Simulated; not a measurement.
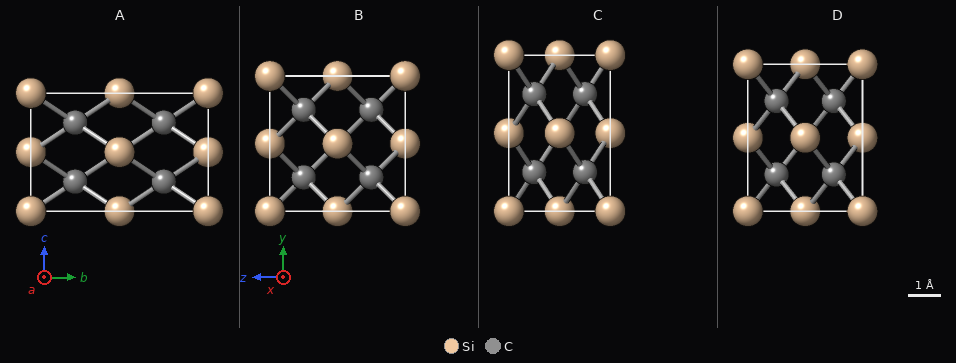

Solid SiC (F-43m): the ratio of the cell's length along z to its lengths across, counted as 1 for the reference, is changed at fixed volume (a tetragonal or Bain path), with the atoms kept at their fractional coordinates. x, y and z are the Cartesian axes of the input. A ball-and-stick model of the conventional cell (4 times the calculation's cell), seen along the a axis. Lengths and directions refer to the drawn axes.

Theory: DFT PBEsol, scalar-relativistic, plane waves, PAW. Set-up: plane-wave cutoff 420 eV; k-point mesh 12 × 12 × 12; occupations gaussian; smearing width 0.05 eV; no spin polarisation. Energies (free energies at the smearing named) are counted from the cell as listed in its source, which wasn't relaxed.

**Rank the frames from lowest to highest energy.**

Lowest first: B (the relative ratio 1.00, 0 meV/atom), D (the relative ratio 0.78, 237 meV/atom), C (the relative ratio 0.65, 587 meV/atom), A (the relative ratio 1.50, 1280 meV/atom). Over the whole scan: of the computed points the lowest is at the relative ratio 1.00, 0 meV/atom. At the ends of the scan the energy is 587 meV/atom (0.65) and 1280 meV/atom (1.50). The unrelaxed reference is under a pressure of 1.4 GPa. The distortion takes the space group from F-43m to I-4m2. At the relative ratio 1.50 the cell of the drawing goes a 4.348 → 3.798 Å, b 4.348 → 5.697 Å, c 4.348 → 3.798 Å. The band gap on the mesh, 1.24 eV in the reference, closes at 0.65, 0.707, 0.78, 0.85, 1.30, 1.414, 1.50.

Timing: 13 of the runs behind this (PBEsol single point; inputs of 2 atoms) took 1.8 to 3.8 s of wall time each (median 3.6 s), on one thread (processor not recorded). Launch command: `dft run input.yaml --threads 1 --pin off --max-ram 1228MiB --backend cpu --events-out ev --progress --plain --runs-dir out`. The program was a development build.
